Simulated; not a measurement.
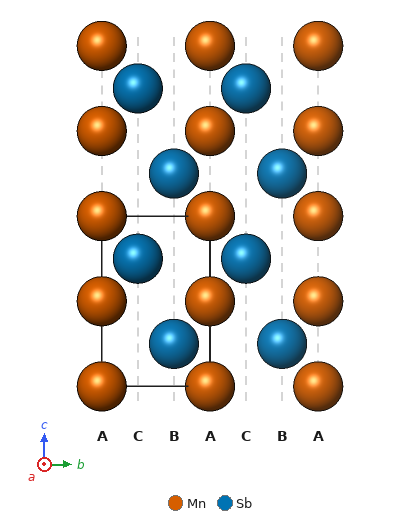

The picture looks along a close-packed row of the hexagonal mesh; c points upwards. The dashed lines mark the three columns A (0, 0), B (1/3, 2/3) and C (2/3, 1/3). The sequence starts with the first layer at or above the cell's origin.

The compound is MnSb, taken as the end point of a relaxation at a target pressure of 20 GPa with the program, DFT PBE, scalar-relativistic, plane waves, PAW.

Question: Read off the stacking sequence over one period.

Answer: Mn(A) – Sb(B) – Mn(A) – Sb(C) (four layers in 5.21 Å).

Question: How are the Sb layers alone stacked?

Answer: Sb layers alone: BC, the hexagonal close-packed type.

Question: Which positions between or in the Sb layers do the other atoms fill?

Answer: Mn: two octahedral sites in each hexagonal cell.

Heights of the layers:

| layer | atoms (column) | height (Å) | to next (Å) |
| --- | --- | --- | --- |
| 1 | Mn(A) | 0.00 | 1.30 |
| 2 | Sb(B) | 1.30 | 1.30 |
| 3 | Mn(A) | 2.61 | 1.30 |
| 4 | Sb(C) | 3.91 | 1.30 |

Time and hardware: the run behind this (4 atoms in its input) took 2.7 min (wall time) on one thread of Arm Neoverse V1, with a peak memory of 0.63 GiB. The host was shared with other jobs. The program was a development build.
